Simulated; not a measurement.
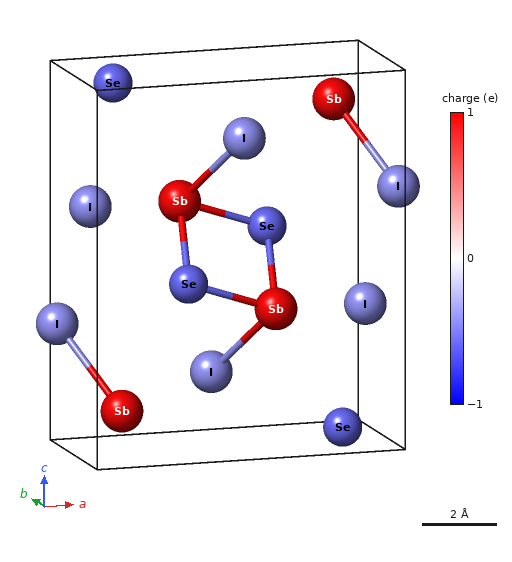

The figure gives a ball-and-stick picture of the atoms, viewed slightly off an axis. The parallelepiped is the simulation cell. The atoms of this SbSeI cell are coloured by their Bader charge.

Run with an electronic-structure code, DFT, PAW plane waves, PBE and these settings: an energy cutoff of 420 eV, a 3×6×3 mesh of k-points, Fermi-Dirac smearing of 0.1 eV, no spin polarisation.

**What do the colours say about charge transfer?**

Most positive: Sb; most negative: Se. Charges: about Sb +1.0 e; Se -0.6 e; I -0.4 e.

Shown is a structure as deposited in the Crystallography Open Database, scaled to 103.9 % of the listed volume, as it stood before any relaxation. It was run through an electronic-structure code as a DFT input.

Run time: the run behind this (12 atoms in its input) took 2.1 min of wall time on one thread (processor not recorded). The program was a development build.
